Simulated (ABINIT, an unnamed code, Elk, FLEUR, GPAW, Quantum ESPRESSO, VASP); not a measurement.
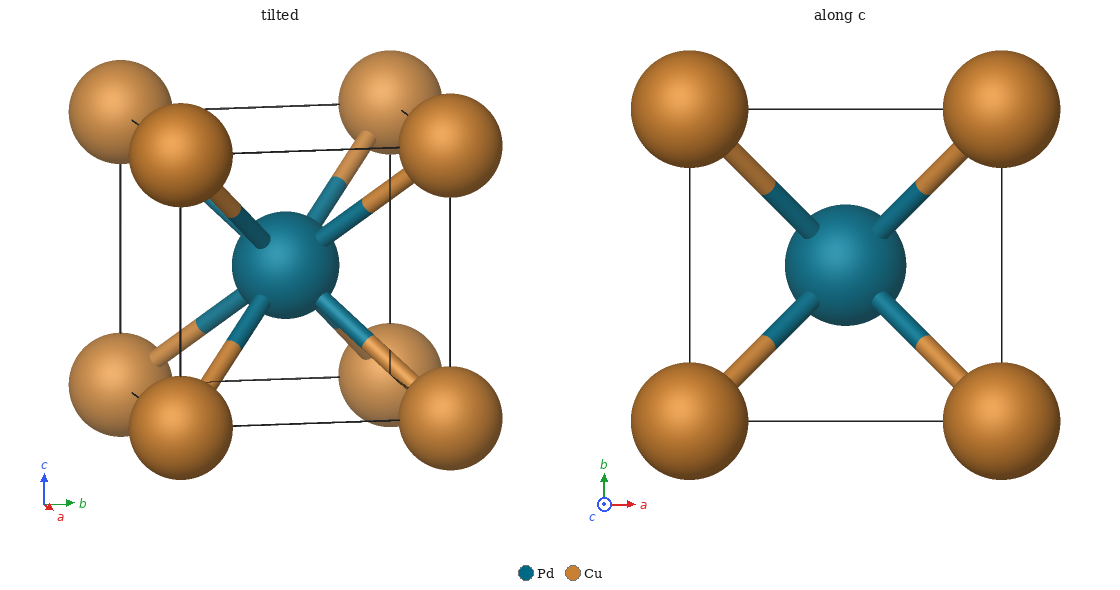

CuPd, caesium chloride (CsCl, B2) type, space group Pm-3m (No. 221), a = 2.988 Å, b = 2.988 Å, c = 2.988 Å, α = 90.00°, β = 90.00°, γ = 90.00° (13.34 Å³/atom). This ball-and-stick model is shown slightly off an axis and along the c axis. The edges of the conventional unit cell are marked. The cell is a structure as deposited in the Crystallography Open Database.

The cell was scaled uniformly, at fixed shape and fractional positions, in eight programs or potential sets. Alike in all runs: functional PBE; k mesh 9 × 9 × 9 on the run's cell of 2 atoms; occupations fermi-dirac, width 0.05 eV; no spin polarisation; no spin-orbit coupling.

Energies from ABINIT (JTH PAW PBE v2.0):

```tsv
volume (Å³/atom)	E − E(lowest point) (meV/atom)
12.538	56.27
12.805	31.76
13.072	14.76
13.339	4.45
13.605	0.00
13.872	0.83
14.139	6.26
```

Fit a third-order Birch-Murnaghan equation of state to these points.

Answer. V0 = 13.69 Å³/atom (a0 = 3.014 Å), B0 = 155 GPa and B0′ = 5.2. V0 lies 2.7 % above the volume of the cell as given.

The same fit in all programs:

| program | V0 (Å³/atom) | a0 (Å) | B0 (GPa) | B0′ |
| --- | --- | --- | --- | --- |
| ABINIT (JTH PAW PBE v2.0) | 13.69 | 3.014 | 155 | 5.2 |
| GPAW (PAW data 1.2.1) | 13.77 | 3.020 | 151 | 5.4 |
| Elk (all-electron) | 13.69 | 3.014 | 154 | 5.3 |
| FLEUR (all-electron) | ? | ? | ? | ? |
| unnamed code (unnamed-code PAW soft_1) | 13.70 | 3.015 | 153 | 5.3 |
| VASP (PBE potentials, release 64 Pd, Cu) | 13.72 | 3.016 | 152 | 5.3 |
| unnamed-code LAPW (all-electron) | 13.70 | 3.015 | 154 | 5.3 |
| Quantum ESPRESSO (SSSP 1.3 efficiency) | 13.70 | 3.015 | 154 | 5.3 |

What does FLEUR (all-electron) give?

Answer. V0 = 13.70 Å³/atom, a0 = 3.015 Å, B0 = 154 GPa and B0′ = 5.3. The other rows span 13.69 to 13.77 Å³/atom and 151 to 155 GPa.

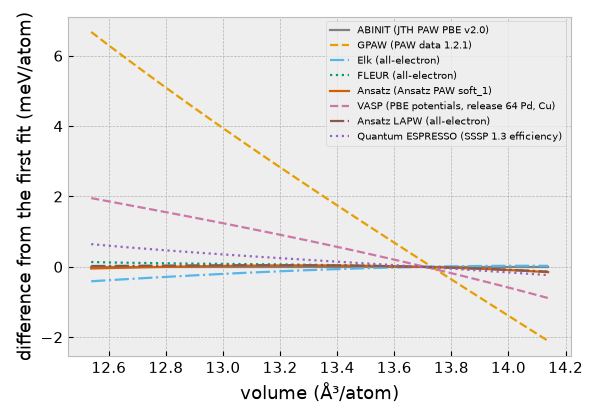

Each fitted curve, counted from its own minimum, less that of ABINIT (JTH PAW PBE v2.0). With one functional throughout, the spread comes from potentials, basis sets and numerical settings; B0′ is uncertain by a few tenths over so narrow a range.

Wall-clock times with 2 atoms in the input, where recorded: PBE equation of state in the unnamed code (2 runs), 8 to 48 s each on one thread. They ran on various Arm Neoverse and Intel Xeon processors. The times give a sense of scale. The hosts were shared, and the unnamed code was a development build. The version of Quantum ESPRESSO was 7.5.
